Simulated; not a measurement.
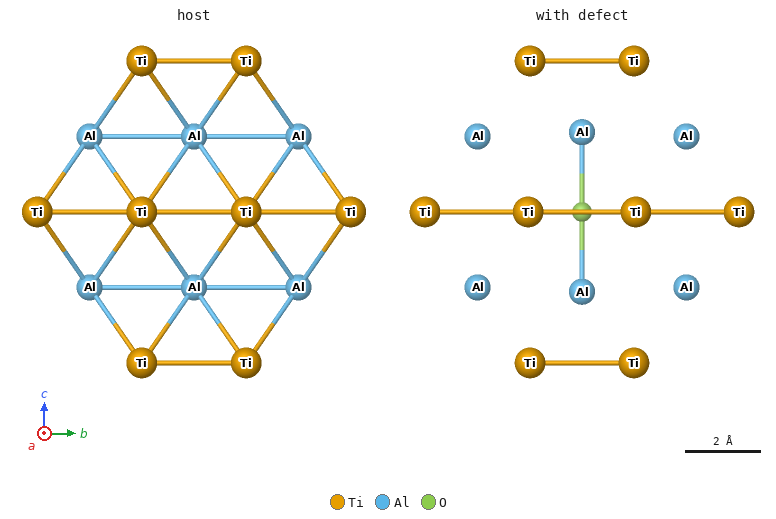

Left: perfect TiAl. Right: the same region with one point defect, after relaxing the atoms in a supercell of 16 sites. Style: ball-and-stick. Shown: the atoms within 5.4 Å of one point, in a slice 3.4 Å thick across the line of sight, along the a axis.

Level of theory: DFT PBE, scalar-relativistic, plane waves, PAW. (plane-wave cutoff 420 eV; k-point mesh 5 × 5 × 5; occupations gaussian; smearing width 0.1 eV; no spin polarisation) The cell is small and the k-mesh coarse, so the numbers are rough. The axes drawn are those of the host's conventional cell.

Q: Which defect is it?

A: An extra oxygen atom is put between the host's atoms (an interstitial).

The charge state of the cell is 0.

Q: How does the lattice respond?

A: The O atom starts with 4 Ti at 2.00 Å, 2 Al at 2.04 Å around its place and ends with 4 Ti at 2.06 Å, 2 Al at 2.15 Å. Of the host's atoms, an aluminium atom moves furthest from its site, by 0.12 Å. Relaxing the atoms from the host's sites lowers the energy by 0.35 eV. At a tolerance of 0.02 Å the relaxed supercell has space group I4/mmm.

Wall-clock times, where recorded: PBE single point (16 atoms), 15 s; PBE relaxation (17 atoms), 75 s. They ran on 4 threads of Intel Xeon at 2.5 GHz (Skylake/Cascade Lake). The times give a sense of scale, and aren't a controlled comparison. The machines were shared, so the times are rough. The program was a development build.
